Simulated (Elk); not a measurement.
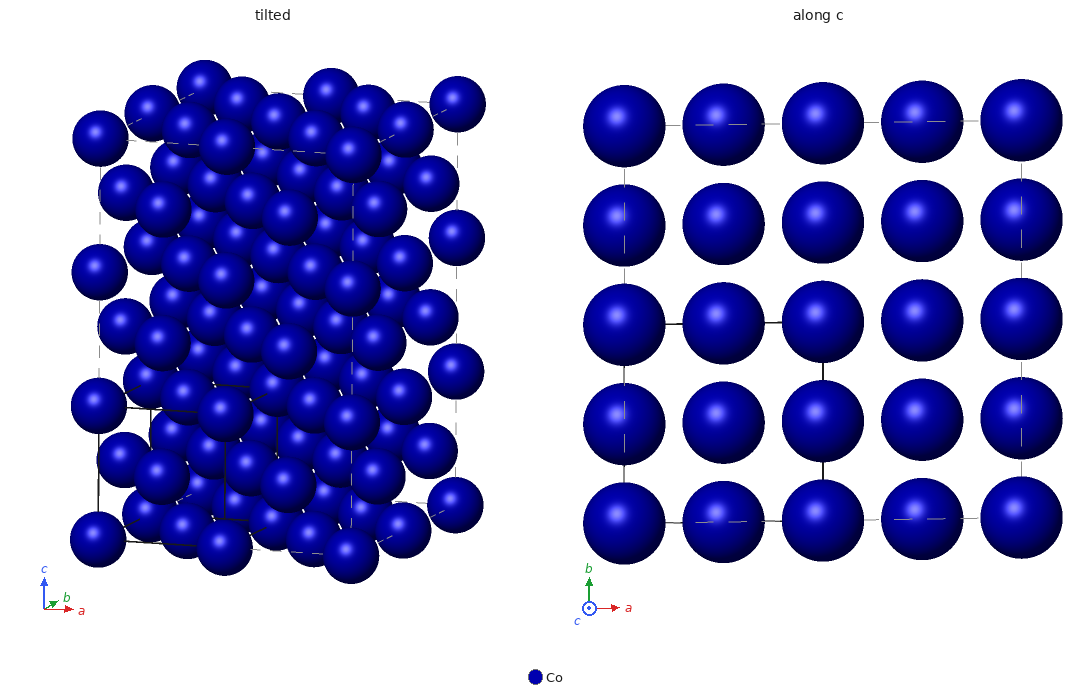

The figure gives a spheres-only picture of the atoms, viewed slightly off an axis and along the c axis. One drawn cell (a repeat of the simulation cell) is drawn solid; the view covers 2×2×3 cells. Cell: a = 3.514 Å, b = 3.514 Å, c = 3.514 Å, α = 89.14°, β = 89.14°, γ = 89.14°.

Explain the picture.

The element is cobalt. Strictly the space group is R-3m (No. 166, within 0.01 Å). It is a distorted form of a face-centred cubic structure, space group Fm-3m (No. 225) within 0.25 Å: face-centred cubic (Cu type). The cell holds four atoms. The neighbours of Co are twelve Co in a cuboctahedral arrangement at about 2.5 Å.

The initial geometry was a structure listed in the Materials Project. The cell was then strained or its atoms displaced on purpose. An electronic-structure calculation with Elk was run on it.

The Elk run behind this took 3.1 min of wall time on one thread (processor not recorded).
